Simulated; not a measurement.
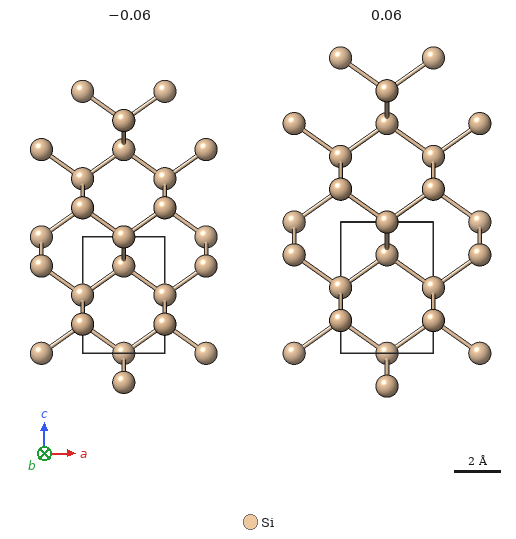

A crystal of Si (set up in Fd-3m), under equal strain along all axes (cell held, atoms fixed by symmetry), with energies (extrapolated to zero smearing) counted from the relaxed crystal, which is the row at zero; the cubic crystal is set up in a tetragonal cell with a = a(cubic)/√2 and c = a(cubic). The picture shows the first and the last member. The picture is a ball-and-stick view of the cell of the calculation, repeated 1 × 1 × 2 with one cell outlined, seen along the b axis.

Computed with an electronic-structure code: DFT PBEsol, scalar-relativistic, plane waves, PAW. Settings: plane-wave cutoff 420 eV; k-point mesh 10 × 10 × 8; occupations gaussian; smearing width 0.02 eV; no spin polarisation.

```json
{"strain": "−0.06", "energy (meV/atom)": "231.07", "a (Å)": "3.612", "c (Å)": "5.108", "band gap (eV)": "0.07"}
{"strain": "−0.04", "energy (meV/atom)": "96.13", "a (Å)": "3.689", "c (Å)": "5.216", "band gap (eV)": "0.22"}
{"strain": "−0.02", "energy (meV/atom)": "22.48", "a (Å)": "3.765", "c (Å)": "5.325", "band gap (eV)": "0.35"}
{"strain": "0.0", "energy (meV/atom)": "0.00", "a (Å)": "3.842", "c (Å)": "5.434", "band gap (eV)": "0.46"}
{"strain": "0.02", "energy (meV/atom)": "?", "a (Å)": "?", "c (Å)": "?", "band gap (eV)": "?"}
{"strain": "0.04", "energy (meV/atom)": "74.31", "a (Å)": "3.996", "c (Å)": "5.651", "band gap (eV)": "0.65"}
{"strain": "0.06", "energy (meV/atom)": "156.64", "a (Å)": "4.073", "c (Å)": "5.760", "band gap (eV)": "0.73"}
```

Question: Estimate the missing row from the others, and compare with the calculation.

Answer: A parabola through three neighbouring rows (0.0, 0.04, 0.06) gives, with Lagrange weights, (0.3333)(0.00) + (1.0000)(74.31) + (−0.3333)(156.64) = 22.10 meV/atom. The calculation gives 19.85 meV/atom (a = 3.919 Å, c = 5.543 Å). The estimate is 2.25 meV/atom too high. For the gap a parabola through the rows 0.0, 0.04, 0.06 gives 0.56 eV, and the calculation 0.56 eV (semilocal gaps, lower than measured ones as a rule). From the first member to the last: Si–Si 2.212 → 2.494 Å.

The whole series:

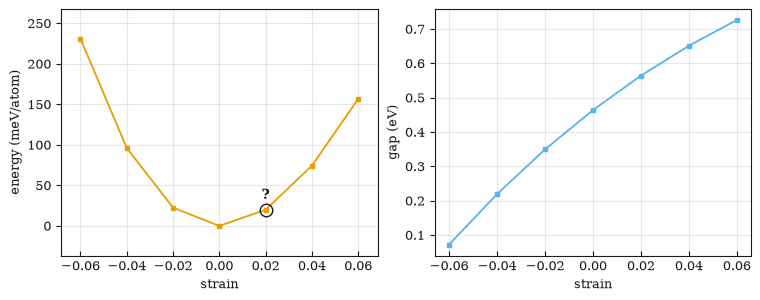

Cost: 7 of the runs behind this (PBEsol single point; inputs of 4 atoms) needed 3.3 to 4.8 s of wall time each (median 4.3 s), on one thread of AMD EPYC 7B13 (Zen 3). Launch command: `dft run input.yaml --threads 1 --pin off --max-ram 2560MiB --backend cpu --events-out ev --progress --plain --runs-dir out`. The hosts were shared, so the times are rough. The program was a development build.
